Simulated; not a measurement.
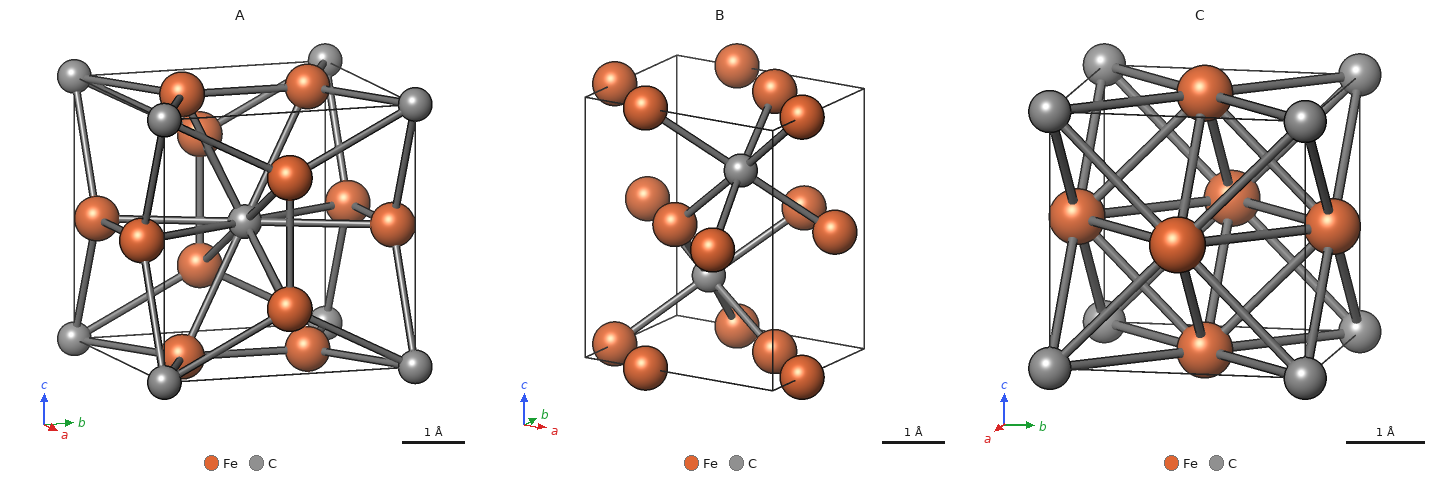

Three structures of Fe$_{3}$C, each relaxed to rest (conventional cells in solid outline, small ones repeated, each panel with its own scale). Method: DFT PBE, scalar-relativistic, plane waves, PAW, with collinear spins.

Name the structure in each panel.

Answer. A: Cr₃Si (A15) type, Pm-3n; B: 8 atoms a cell on a primitive hexagonal lattice, P6_322; C: Cu₃Au (L1₂) type, Pm-3m.

Rank them by energy, lowest first.

Answer. B, then C (+728 meV/atom) and A (+769 meV/atom), energies at zero smearing.

Collect the results in a table.

Answer.
| panel | structure | E − E(lowest) (meV/atom) | volume (Å³/atom) | gap (eV) |
| --- | --- | --- | --- | --- |
| B | P6_322 | 0 | 10.1 | metal |
| C | Pm-3m | 728 | 9.8 | metal |
| A | Pm-3n | 769 | 9.9 | metal |

Some of these may be structure types tried for this composition rather than known phases, and the most stable form need not be among them. Gaps are taken on the k-mesh, the band path or extra points of each run.

Time and hardware: 3 timed runs behind this (PBE cell relaxation; inputs of 4 to 8 atoms) took 56 s to 25 min of wall time each, on one thread of AMD EPYC 7R43 (Zen 3) or Intel Xeon 6975P-C (Granite Rapids). The hosts were shared, and the program was a development build.
